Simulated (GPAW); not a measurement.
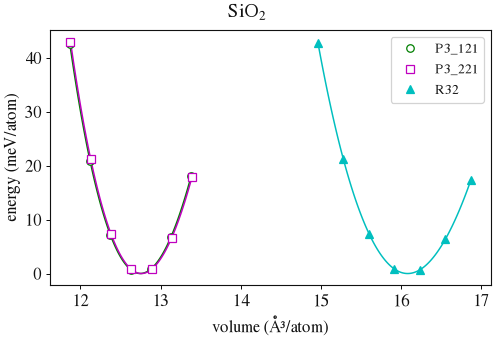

The figure shows the energy against volume, with one curve for each structure, for SiO₂. Each energy curve has its own zero, so the curves don't rank the structures.

Method: PAW DFT in plane waves, on a grid or in atomic orbitals, no spin polarisation; energies at scaled volumes of the given cell, shape and fractions fixed, counted from the fit's minimum, third-order Birch-Murnaghan fit (GPAW 26.7.0). Level: LDA.

- k mesh: 4×4×4
- occupations: Fermi–Dirac
- smearing width: 0.05 eV
- potentials: GPAW PAW data sets (gpaw data 1.2.1)
- wave cutoff: 800 eV

Give the values behind the plot as a table.

P3_121:
```
volume (Å³/atom)  energy (meV/atom)
           11.87              42.63
           12.12              20.91
           12.37               7.21
           12.62               0.73
           12.88               0.82
           13.13               6.80
           13.38              18.12
```

P3_221:
```
volume (Å³/atom)  energy (meV/atom)
           11.88              42.99
           12.13              21.16
           12.38               7.35
           12.63               0.78
           12.89               0.78
           13.14               6.67
           13.39              17.92
```

R32:
```
volume (Å³/atom)  energy (meV/atom)
           14.96              42.82
           15.28              21.16
           15.60               7.41
           15.92               0.83
           16.24               0.71
           16.55               6.41
           16.87              17.41
```

Caveats: the atomic fractions, and in a volume scan the shape, are frozen while scaling, which makes layered, chain and framework solids too stiff.

Cost: 3 timed runs behind this (LDA equation of state; inputs of 9 atoms) took 8.5 to 14 min of wall time each, on one thread of Arm Neoverse V1 or Arm Neoverse V2. The hosts were shared with other jobs, which can slow a run.
